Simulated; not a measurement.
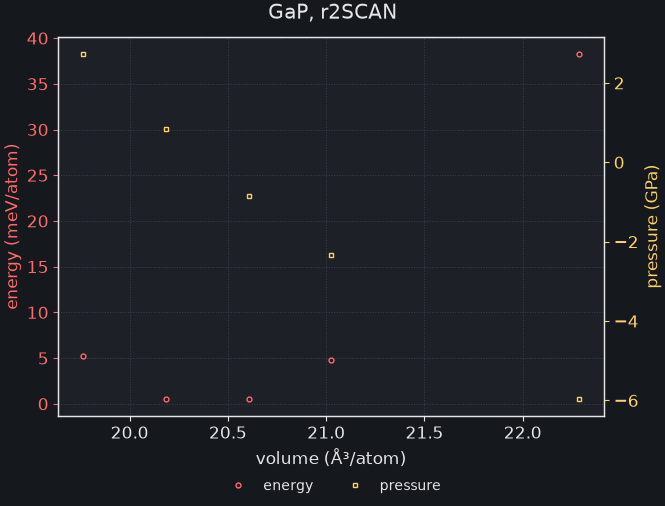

The figure shows the energy and pressure against volume for GaP, space group R-3m (No. 166).

Cell as given: a = 6.811 Å, b = 6.811 Å, c = 6.811 Å, α = 33.15°, β = 33.15°, γ = 33.15°; 4 atoms.

How it was computed, with an electronic-structure code: plane-wave DFT, no spin polarisation; energies at scaled volumes of the given cell, shape and fractions fixed, counted from the fit's minimum, third-order Birch-Murnaghan fit. Level: r2SCAN.

k mesh 8×8×8; occupations Fermi–Dirac; smearing width 0.05 eV; potentials built-in PAW; wave cutoff 500 eV; density cutoff 2000 eV.

The points at volume 21.45 Å³/atom and 21.87 Å³/atom are left out of the plot. What values does the calculation give there?

```tsv
volume (Å³/atom)	energy (meV/atom)	pressure (GPa)
21.45	12.73	-3.69
21.87	24.02	-4.89
```

Limits of the calculation: shape and atomic fractions are frozen while scaling, which makes layered, chain and framework solids too stiff.

Run time: a run of the r2SCAN equation of state behind this (4 atoms in its input) took 73 s (wall time) on one thread of Intel Xeon at 2.3 GHz. The host was shared with other jobs. The program was a development build.
